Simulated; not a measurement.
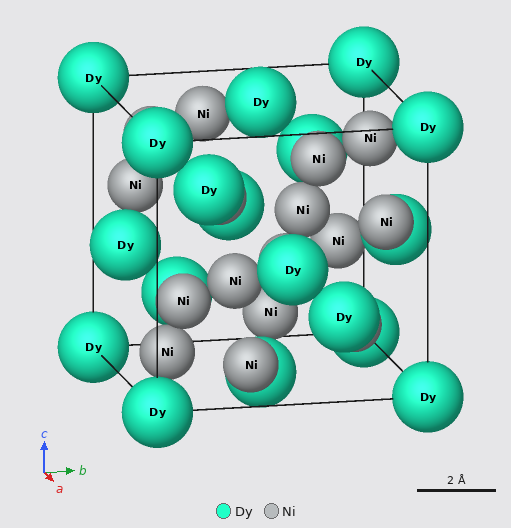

A spheres-only rendering, viewed slightly off an axis. Thin lines show the conventional unit cell, with boundary atoms drawn in all their periodic places.

Unit-cell dimensions: a = 7.207 Å, b = 7.207 Å, c = 7.207 Å, α = 90.00°, β = 90.00°, γ = 90.00°.

The composition is DyNi2.

Which of the Bravais lattices applies?

Answer. Face-centred cubic.

Which space group does it belong to?

Answer. Fd-3m (No. 227), with Dy on 8a and Ni on 16d.

Give the prototype.

Answer. Cubic Laves phase (C15, MgCu₂ type).

About the cell: it is a structure as deposited in the Crystallography Open Database, scaled to 102.9 % of the listed volume, and it is unrelaxed. It went into a calculation with the program.

At this level of theory the cell isn't at rest (stretched, at -5 GPa), so its distances can differ from those at equilibrium, the more so the softer the solid.

Timing: the run behind this (12 atoms in its input) needed 9.1 min of wall time on 2 threads (processor not recorded). The program was a development build.
